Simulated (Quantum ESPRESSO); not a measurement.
## InSe: 7 runs along one coordinate

System: InSe (8 atoms in the cell).
Method: Kohn-Sham DFT of a periodic cell, PBEsol, GBRV 1.5 PBEsol, no spin polarisation (Quantum ESPRESSO 7.5).

The 7 runs differ only in the geometry, by an even scaling of the cell at fixed fractional positions. The structure derives from a Materials Project entry.

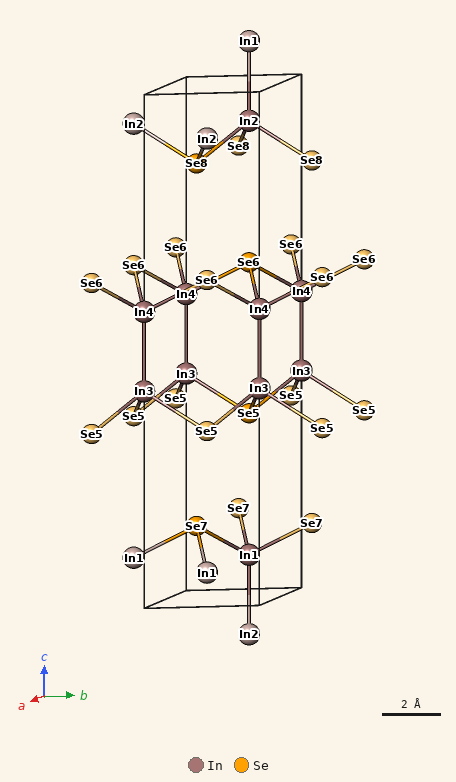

Figure 1. The structure of run 4 (ball-and-stick view of the cell of the calculation, seen slightly off an axis; neighbours outside the cell are drawn fainter; atoms are numbered from 1 in the order of the input). An atom can appear more than once, as a periodic image.

## Input of run 4
```
&CONTROL
  calculation = 'scf'
  prefix = 'pwscf'
  outdir = './tmp'
  pseudo_dir = './pseudo'
  tprnfor = .true.
  tstress = .true.
  disk_io = 'nowf'
/
&SYSTEM
  ibrav = 0
  nat = 8
  ntyp = 2
  ecutwfc = 56
  ecutrho = 448
  nbnd = 50
  occupations = 'smearing'
  smearing = 'fd'
  degauss = 0.00367493
/
&ELECTRONS
  conv_thr = 1.6d-09
  electron_maxstep = 120
  mixing_beta = 0.5
/
ATOMIC_SPECIES
In   114.8180 in_pbesol_v1.4.uspp.F.UPF
Se    78.9710 se_pbesol_v1.uspp.F.UPF
CELL_PARAMETERS angstrom
   4.0473293151    0.0000000000    0.0000000000
  -2.0236646576    3.5050900044    0.0000000000
   0.0000000000    0.0000000000   18.0520649100
ATOMIC_POSITIONS crystal
In     0.3333333333    0.6666666667    0.0773904900
In     0.3333333333    0.6666666667    0.9226095100
In     0.0000000000    0.0000000000    0.4226063200
In     0.0000000000    0.0000000000    0.5773936800
Se     0.3333333333    0.6666666667    0.3529842800
Se     0.3333333333    0.6666666667    0.6470157200
Se     0.6666666667    0.3333333333    0.1469999300
Se     0.6666666667    0.3333333333    0.8530000700
K_POINTS automatic
8 8 2 0 0 0
```

Command:
```bash
OMP_NUM_THREADS=1 mpirun -n 2 pw.x -nk 2 -in pw.in > pw.out
```

Run 6 differs from it as follows:
```diff
-   4.0473293151    0.0000000000    0.0000000000
-  -2.0236646576    3.5050900044    0.0000000000
-   0.0000000000    0.0000000000   18.0520649100
+   4.1005897560    0.0000000000    0.0000000000
+  -2.0502948780    3.5512148992    0.0000000000
+   0.0000000000    0.0000000000   18.2896193219
```

## Results, with one run withheld

```tsv
run	volume per atom (Å³)	free energy per atom, from the lowest run given (meV)	pressure (GPa)	gap on the mesh (eV)
1	30.091	8.78	2.11	0.78
2	30.731	2.25	0.97	0.73
3	31.371	0.00	−0.03	0.67
4	32.011	1.56	−0.93	0.62
5	32.652	6.51	−1.72	0.58
6	33.292	?	?	?
7	33.932	25.11	−3.06	0.50
```

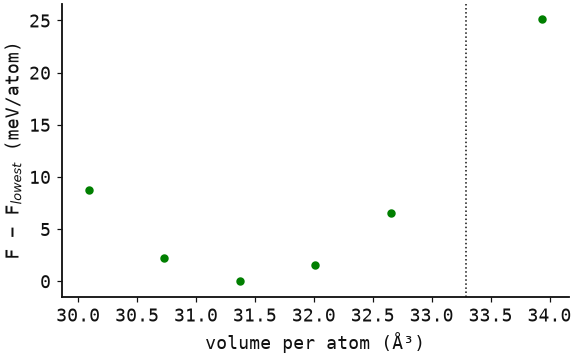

Figure 2. Free energy per atom of the runs given; the dotted line marks run 6.

Estimate the energy of run 6 from the others.

A cubic polynomial in V^(−2/3) (the Birch–Murnaghan form), fitted to the 6 runs given, misses them by under 0.01 meV per atom. With x = V^(−2/3) − 0.09972 Å⁻², it reads F = 0.50956 − 1445.7 x + 1.0051e+06 x² + 3.7752e+06 x³ (meV per atom). At run 6 it gives 14.47 meV per atom, and the run itself gives 14.47. The slope of the fit gives a pressure −dF/dV of −2.34 GPa there, and the run prints −2.43 GPa. The two needn't agree exactly: the fit is approximate, and the printed stress carries an error of its own. The fit has its minimum at 31.417 Å³ per atom, where V d²F/dV² gives 46.3 GPa. Cell shape and fractional positions are held, so this is the stiffness under even scaling; the relaxed bulk modulus wasn't computed and can be far lower in a crystal of layers, chains or molecules like this one. The gap on the mesh goes, without turning, from 0.78 eV in run 1 to 0.50 eV in run 7; run 6 has 0.54 eV. These are gaps of this functional on this mesh, which can miss the band edges; they aren't the measured gap.

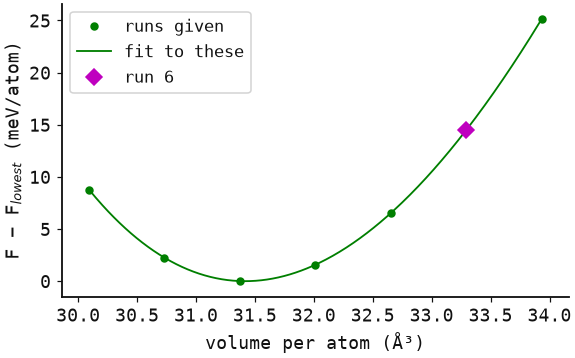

Figure 3. The fit and the withheld run.

## Some lines of the output (run 6)
```
[...]
     total energy              =    -706.09759701 Ry
     total energy              =    -706.19799819 Ry
     total energy              =    -706.23787293 Ry
     total energy              =    -706.23937394 Ry
     total energy              =    -706.23950697 Ry
     total energy              =    -706.23953084 Ry
     total energy              =    -706.23953117 Ry
     total energy              =    -706.23953158 Ry
     total energy              =    -706.23953162 Ry
     the Fermi energy is     4.7885 ev
!    total energy              =    -706.23953163 Ry
     The total energy is F=E-TS. E is the sum of the following terms:
     Computing stress (Cartesian axis) and pressure
          total   stress  (Ry/bohr**3)                   (kbar)     P=      -24.33
```

Run times: 7 timed runs behind this (PBEsol single point; inputs of 8 atoms) took 3 to 3.5 min of wall time each (median 3.5 min), on 2 MPI ranks of Arm Neoverse V2. The hosts were shared with other jobs.
